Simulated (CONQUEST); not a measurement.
## SiO₂: 7 runs along one coordinate

System: SiO₂ (I-42d, 12 atoms in the cell).
Method: Kohn-Sham DFT of a periodic cell, LDA-VWN, PseudoDojo NC LDA, no spin polarisation (CONQUEST 1.3).

The 7 runs differ only in the geometry, by an even scaling of the cell at fixed fractional positions. The structure derives from a Materials Project entry.

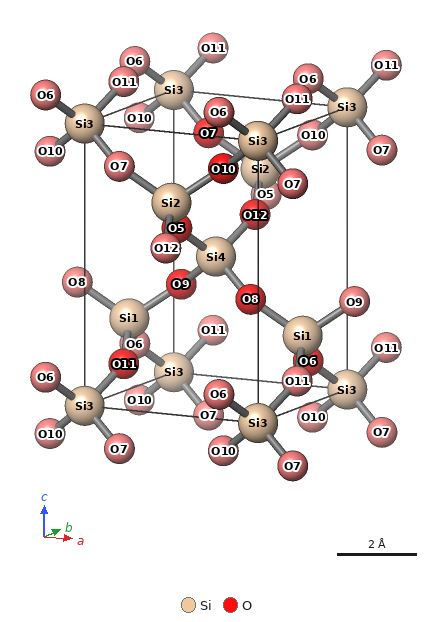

Figure 1. The structure of run 4 (ball-and-stick view of the cell of the calculation, seen at an oblique angle; neighbours outside the cell are drawn fainter; atoms are numbered from 1 in the order of the input).

**Input of run 4**
```
IO.Title SiO2
IO.Coordinates coords.dat
IO.FractionalAtomicCoords T
IO.Iprint 2
IO.Iprint_init 1
General.NumberOfSpecies 2
General.PseudopotentialType hamann
General.DistanceUnits A
General.FunctionalType -1007
General.DifferentFunctional T
AtomMove.TypeOfRun static
AtomMove.FullStress T
Grid.PointsAlongX 60
Grid.PointsAlongY 60
Grid.PointsAlongZ 80
DM.SolutionMethod diagon
Diag.MPMesh T
Diag.GammaCentred T
Diag.MPMeshX 3
Diag.MPMeshY 3
Diag.MPMeshZ 2
Diag.kT 0.00367493
minE.SCTolerance 1e-6
SC.MaxIters 100
IO.AtomChargeOutput T
%block ChemicalSpeciesLabel
1 28.090 Si
2 16.000 O
%endblock
```

Command:
```bash
OMP_NUM_THREADS=1 Conquest
```

Lattice vectors (Å) and fractional positions of run 4:
```
   4.954581    0.000000    0.000000
   0.000000    4.954581    0.000000
   0.000000    0.000000    7.311342
Si  0.000000  0.500000  0.250000
Si  0.500000  0.000000  0.750000
Si  0.000000  0.000000  0.000000
Si  0.500000  0.500000  0.500000
O   0.403214  0.250000  0.625000
O   0.903214  0.750000  0.125000
O   0.250000  0.903214  0.875000
O   0.750000  0.403214  0.375000
O   0.250000  0.596786  0.375000
O   0.750000  0.096786  0.875000
O   0.096786  0.250000  0.125000
O   0.596786  0.750000  0.625000
```

Run 6 has the same physical settings and fractional positions; its lattice vectors (Å) are:
```
   5.019780    0.000000    0.000000
   0.000000    5.019780    0.000000
   0.000000    0.000000    7.407555
```

**Results, with one run withheld**

```tsv
run	volume per atom (Å³)	free energy per atom, from the lowest run given (meV)	pressure (GPa)	gap on the mesh (eV)
1	14.059	28.25	10.70	6.48
2	14.358	12.07	6.75	6.37
3	14.657	2.82	3.22	6.24
4	14.956	0.00	0.00	6.11
5	15.256	2.85	−2.88	5.97
6	15.555	?	?	?
7	15.854	23.53	−7.91	5.67
```

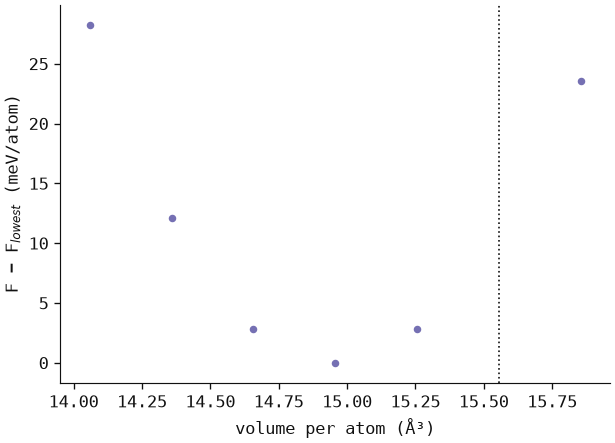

Figure 2. Free energy per atom of the runs given; the dotted line marks run 6.

Estimate the energy of run 6 from the others.

A cubic polynomial in V^(−2/3) (the Birch–Murnaghan form), fitted to the 6 runs given, misses them by at most 0.03 meV per atom. With x = V^(−2/3) − 0.16561 Å⁻², it reads F = 0.40352 + 995.11 x + 5.9259e+05 x² + 2.3373e+05 x³ (meV per atom). At run 6 it gives 10.86 meV per atom, and the run itself gives 10.87. The slope of the fit gives a pressure −dF/dV of −5.58 GPa there, and the run prints −5.52 GPa. The two needn't agree exactly: the fit is approximate, and the printed stress carries an error of its own. The fit has its minimum at 14.951 Å³ per atom, where V d²F/dV² gives 153 GPa. Cell shape and fractional positions are held, so this is the stiffness under even scaling; the relaxed bulk modulus wasn't computed. The gap on the mesh goes, without turning, from 6.48 eV in run 1 to 5.67 eV in run 7; run 6 has 5.82 eV. These are gaps of this functional on this mesh, which can miss the band edges; they aren't the measured gap.

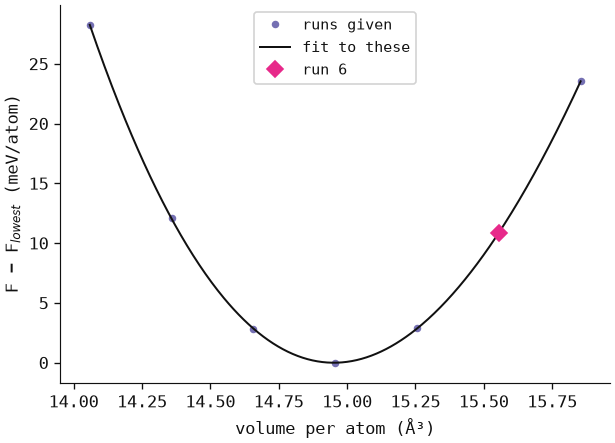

Figure 3. The fit and the withheld run.

**Some lines of the output (run 6)**
```
[...]
      Using Fermi-Dirac smearing
          DFT Total Energy                 :      -149.024071170718884 Ha
          DFT Total Energy                 :      -149.500608044589455 Ha
          DFT Total Energy                 :      -149.557333055555546 Ha
          DFT Total Energy                 :      -149.557406771740659 Ha
          DFT Total Energy                 :      -149.557443554179940 Ha
          DFT Total Energy                 :      -149.557447653954057 Ha
          DFT Total Energy                 :      -149.557447656002211 Ha
      |* DFT total energy        =      -149.557447656002211 Ha
    force: Average pressure:     -5.52018995 GPa
```

Notes: Also noted for this run: read_and_write: Functional in input file differs to pseudopotential but proceeding: -1007 -1012. Points of doubt noted for this run: output prints bohr positions as angstrom. With a small basis of atomic orbitals these values can differ much from converged plane-wave results.

Timing: 7 timed runs behind this (LDA-VWN equation of state) needed 76 to 90 s of wall time each (median 86 s), on one thread of Intel Xeon Platinum 8259CL (Skylake/Cascade Lake). The hosts were shared, so the times are rough.
